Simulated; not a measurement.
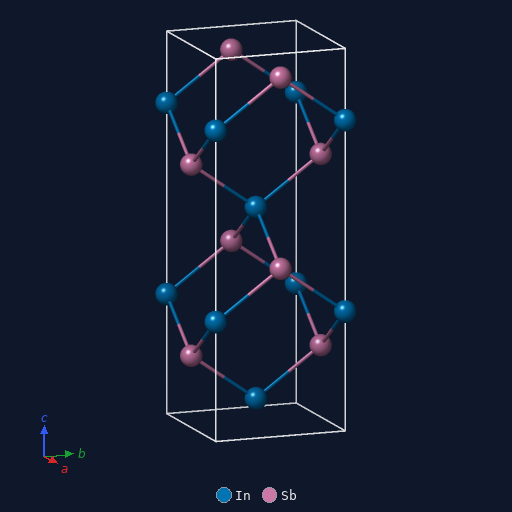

System: InSb, space group F-43m (No. 216). The picture shows the cell.

Structure:
```xyz
8
Lattice="-3.3174 -3.3174 0.0000 3.3174 -3.3174 0.0000 0.0000 0.0000 13.2697" Properties=species:S:1:pos:R:3 pbc="T T T"
In    0.0000   -3.3174    0.8294
In    0.0000    0.0000    4.1468
In    0.0000   -3.3174    7.4642
In    0.0000    0.0000   10.7816
Sb   -1.6587   -1.6587    2.4881
Sb    1.6587   -1.6587    5.8055
Sb   -1.6587   -1.6587    9.1229
Sb    1.6587   -1.6587   12.4403
```

Computed with an electronic-structure code: rigid opening of a crystal across a plane by lengthening cell vector c along the normal, one cut a cell, unrelaxed, by plane-wave density functional theory with PAW datasets, free energies less that of the undisturbed cell; scalar-relativistic. Level: PBE, no spin polarisation.

- wave cutoff: 420 eV
- k mesh: 13×13×5
- occupations: Gaussian
- smearing width: 0.15 eV
- k shift: (0, 0, 0) (mesh steps)
- start: relaxed
- height of the cut: 0 (fraction of cell vector c)

What does the calculation give for the separation energy and traction against opening? The opening takes the values 0.0, 0.5, 1.0, 2.0, 3.0, 6.0 Å.

The energy levels off at about 1810 mJ/m², the work of separating the two rigid halves, or 907 mJ/m² for each new face on average. The separation energy rises from 0.0 mJ/m² at opening 0.0 Å to 1813.4 mJ/m² at 6.0 Å. The traction goes from 0.00 GPa at opening 0.0 Å to 0.03 GPa at 6.0 Å, not monotonically, with a high of 10.30 GPa at 1.0 Å. The greatest sampled traction is 10.3 GPa.

```json
{"opening (Å)": "0.0", "separation energy (mJ/m²)": "0.0", "traction (GPa)": "0.00"}
{"opening (Å)": "0.5", "separation energy (mJ/m²)": "288.2", "traction (GPa)": "9.90"}
{"opening (Å)": "1.0", "separation energy (mJ/m²)": "822.8", "traction (GPa)": "10.30"}
{"opening (Å)": "2.0", "separation energy (mJ/m²)": "1527.3", "traction (GPa)": "3.96"}
{"opening (Å)": "3.0", "separation energy (mJ/m²)": "1745.9", "traction (GPa)": "0.99"}
{"opening (Å)": "6.0", "separation energy (mJ/m²)": "1813.4", "traction (GPa)": "0.03"}
```

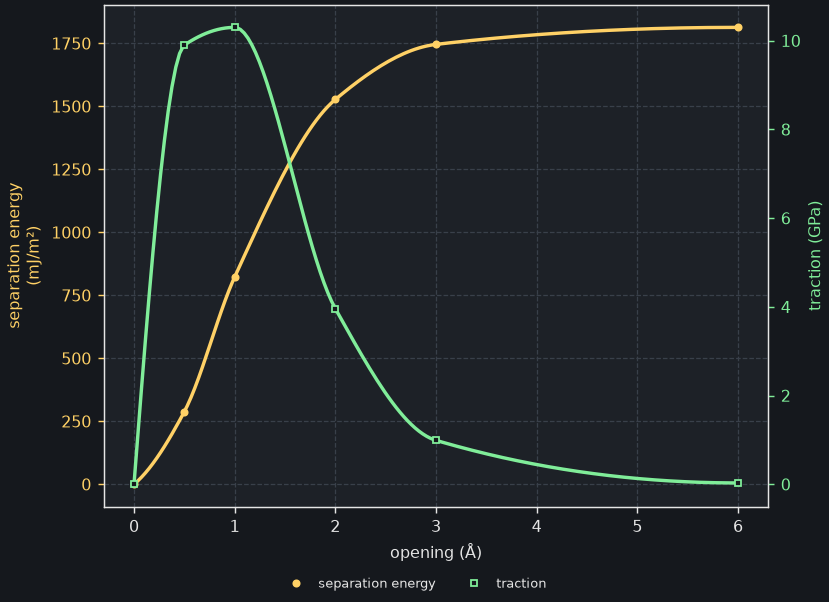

Time and hardware: 6 of the runs behind this (PBE single point; inputs of 8 atoms) needed 1.8 to 3.5 min of wall time each (median 2.6 min), on 2 threads of Arm Neoverse V2. Launch command: `dft run input.yaml --threads 2 --pin off --max-ram 5120MiB --backend cpu --events-out ev --progress --plain --runs-dir out`. The hosts were shared, so the times are rough. The program was a development build.
